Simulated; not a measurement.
**Si3Mo5: density, localisation and related maps**

Input file:

```
crystal:
  lattice:
    - [-4.81, 4.81, 2.45]
    - [4.81, -4.81, 2.45]
    - [4.81, 4.81, -2.45]
  atoms:
    - { symbol: Si, position: [0.25, 0.25, 0.0] }
    - { symbol: Si, position: [0.75, 0.75, 0.0] }
    - { symbol: Si, position: [0.67, 0.17, 0.84] }
    - { symbol: Si, position: [0.17, 0.33, 0.5] }
    - { symbol: Si, position: [0.33, 0.83, 0.16] }
    - { symbol: Si, position: [0.83, 0.67, 0.5] }
    - { symbol: Mo, position: [0.75, 0.25, 0.5] }
    - { symbol: Mo, position: [0.25, 0.75, 0.5] }
    - { symbol: Mo, position: [0.223, 0.074, 0.297] }
    - { symbol: Mo, position: [0.074, 0.777, 0.851] }
    - { symbol: Mo, position: [0.777, 0.926, 0.703] }
    - { symbol: Mo, position: [0.926, 0.223, 0.149] }
    - { symbol: Mo, position: [0.277, 0.574, 0.851] }
    - { symbol: Mo, position: [0.426, 0.277, 0.703] }
    - { symbol: Mo, position: [0.723, 0.426, 0.149] }
    - { symbol: Mo, position: [0.574, 0.723, 0.297] }
scf:
  occupations: { method: methfessel_paxton, width: 0.1 }
output:
  forces: true
  stress: true
  eigenvalues: true
  write_density: true
  write_potential: true
  elf: true
  volumetric_format: npy
kpoints:
  mp_grid: { grid: [8, 8, 8] }
hamiltonian:
  xc: pbe
relax:
  f_tol: 0.01
  adjacent_minimum: "off"
  cell: { stress_tol: 0.05 }
```

Command:

```sh
dft run input.yaml --threads 4 --pin off --max-ram 10240MiB --backend cpu --events-out ev --progress --plain --runs-dir out
```

Below, planes, directions and counts refer to the conventional cell (a = 9.68 Å, b = 9.68 Å, c = 4.92 Å, α = 90.00°, β = 90.00°, γ = 90.00°).

The fields are those of the relaxed geometry.

Space group I4/mcm; computed without spin polarisation.

Theory: DFT PBE, scalar-relativistic, plane waves, PAW.

In a PAW calculation such maps are meaningful between the atoms, not at the nuclei.

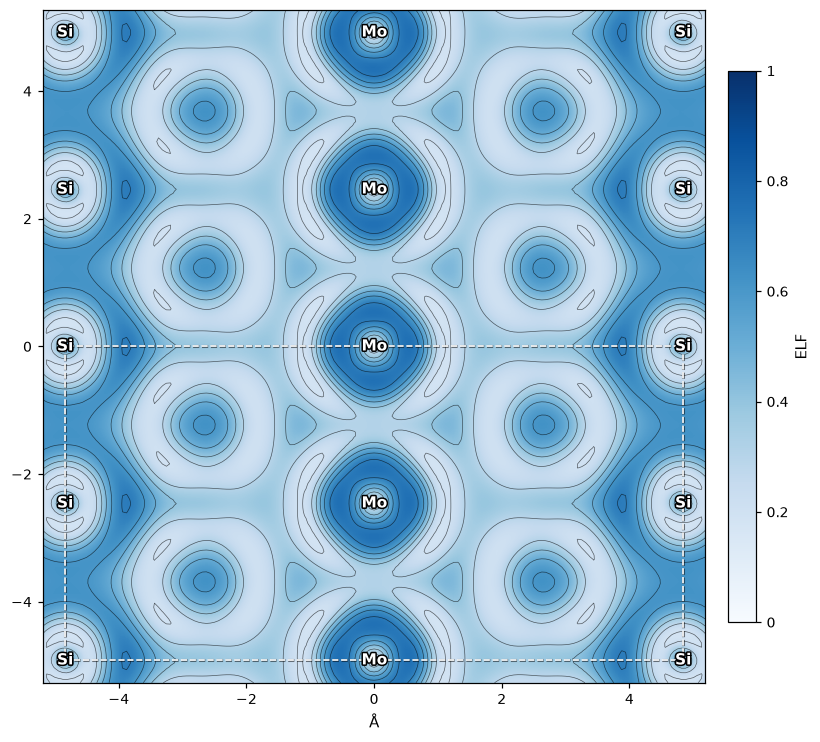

Figure 1. Electron localisation function on the (100) plane of the conventional cell.

Question: What does the map show?

Answer:
- The plane passes through Si and Mo nuclei.
- Atoms just off the plane (Mo, 0.7 Å away) can leave unmarked features too.
- Si–Si (2.46 Å): the ELF peaks at about 0.60 between the atoms.
- Mo–Mo (2.46 Å): the ELF is about 0.30 at the midpoint.
- The features right at Mo lie inside the PAW spheres, where the map follows smoothed inner orbitals and isn't to be read closely.

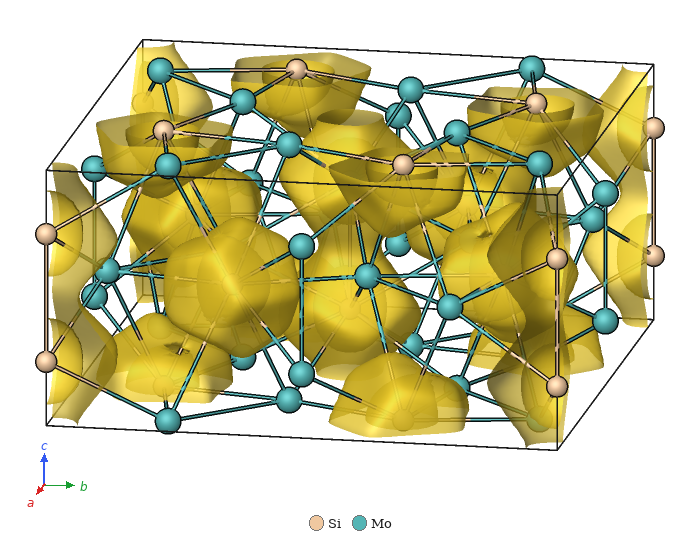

Figure 2. Isosurface of the electron localisation function at 0.55 (yellow), seen at an oblique angle. Only the valence region is drawn (cores and ρ < 0.01 e/Å³ removed). Sticks mark near contacts.

Question: Identify the bonds, lone pairs and shells in this picture.

Answer: The surface consists of eight regions wrapped around Si (the valence shell of each) and channels that run through the cell in one direction, counted in one cell of 32 atoms. Any copies at cell faces, edges or corners count once.

Question: Metal or insulator at this level of theory?

Answer: It has no gap at the Fermi level in this calculation.

Run time: the PBE cell relaxation behind this (16 atoms in its input) needed 74 s (wall time) on 4 threads of Intel Xeon Platinum 8488C (Sapphire Rapids), with a peak memory of 1.5 GiB. The host was shared with other jobs. The program was a development build.
